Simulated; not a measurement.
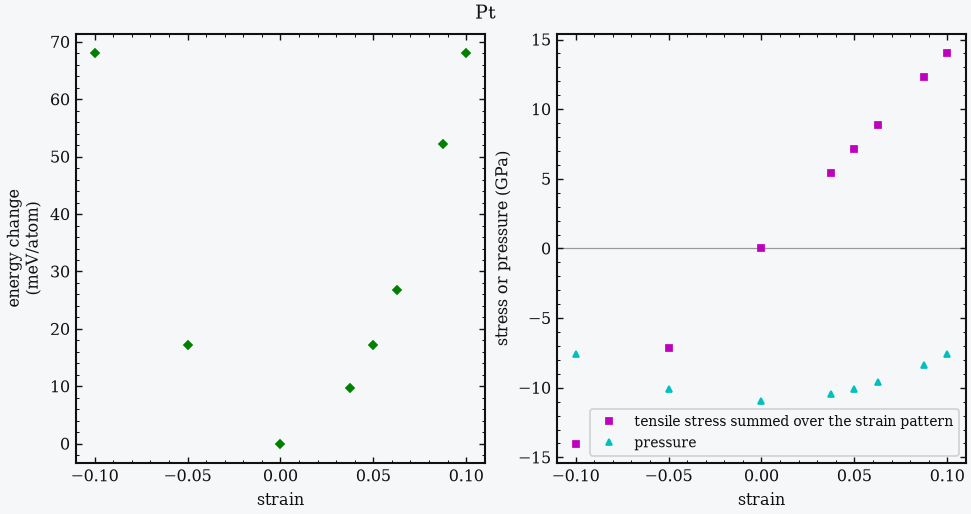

Plotted: energy change, tensile stress summed over the strain pattern and pressure against strain for Pt, space group Im-3m (No. 229).

Structure:
```yaml
crystal:
  lattice:
    - [-1.58422, 1.58422, 1.58422]
    - [1.58422, -1.58422, 1.58422]
    - [1.58422, 1.58422, -1.58422]
  atoms:
    - { symbol: Pt, position: [0.00000, 0.00000, 0.00000] }
```

How it was computed, with an electronic-structure code: homogeneous strain of a crystal along one Voigt pattern with engineering shear, fractional coordinates fixed, by plane-wave density functional theory with PAW datasets, free energies less that of the undisturbed cell, pressure positive in compression; scalar-relativistic. Level: PBEsol, no spin polarisation.

```tsv
setting	value
wave cutoff	420 eV
k mesh	22×22×22
occupations	Gaussian
smearing width	0.15 eV
k shift	(0, 0, 0) (mesh steps)
start	as given
strain pattern	(0, 0, 0, 1, 0, 0) (xx yy zz yz xz xy with engineering shear)
```

The points at strain −0.075, −0.025, 0.05 and 0.1 follow from computed ones by symmetry.

The points at strain −0.0750, −0.0250, 0.0125, 0.0250 and 0.0750 are left out of the plot. What values does the calculation give there?

```csv
strain,energy change (meV/atom),tensile stress summed over the strain pattern (GPa),pressure (GPa)
-0.0750,38.44,-10.6,-9.041
-0.0250,4.31,-3.6,-10.714
0.0125,1.08,1.8,-10.875
0.0250,4.31,3.6,-10.714
0.0750,38.44,10.6,-9.041
```

Limits of the calculation: reference crystal is not relaxed.

Timing: 9 of the runs behind this (PBEsol single point) took 3 to 12 s of wall time each (median 8.1 s), on one thread of Intel Xeon 6975P-C (Granite Rapids) or Intel Xeon Platinum 8488C (Sapphire Rapids). Launch command: `dft run input.yaml --threads 1 --pin off --max-ram 2560MiB --backend cpu --events-out ev --progress --plain --runs-dir out`. The hosts were shared with other jobs. The program was a development build.
